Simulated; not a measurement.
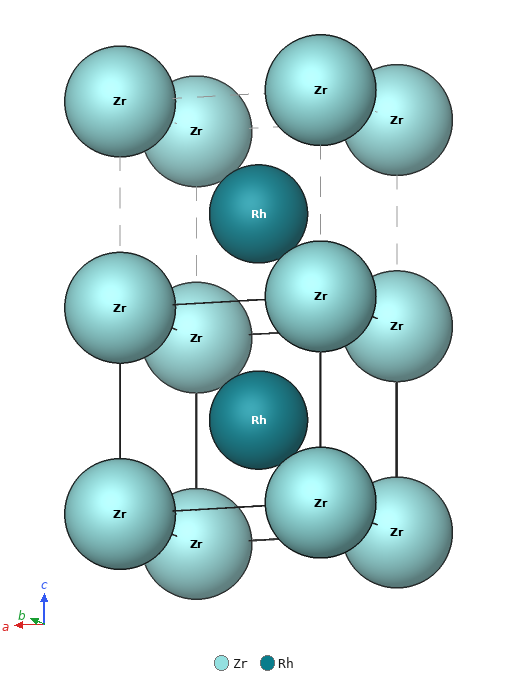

Drawn in the spheres-only manner and seen from a general direction. The unit cell (solid box) is repeated to 1×1×2 cells.

Characterise what is shown.

The structure is one of ZrRh. Strictly the space group is P4/mmm (No. 123, within 0.01 Å). It is a distorted form of a primitive cubic structure, space group Pm-3m (No. 221) within 0.25 Å: caesium chloride (CsCl, B2) type. It has 2 atoms to the cell (1 Zr, 1 Rh).

Starting structure: a structure listed in the Materials Project. The cell was then strained or its atoms displaced on purpose. The program was used for an electronic-structure calculation on it.

At this level of theory the cell isn't at rest (stretched, at -9 GPa), so its distances can differ from those at equilibrium, the more so the softer the solid.

Cost: the PBEsol single point behind this (2 atoms in its input) took 12 s on one thread (processor not recorded). The program was a development build.
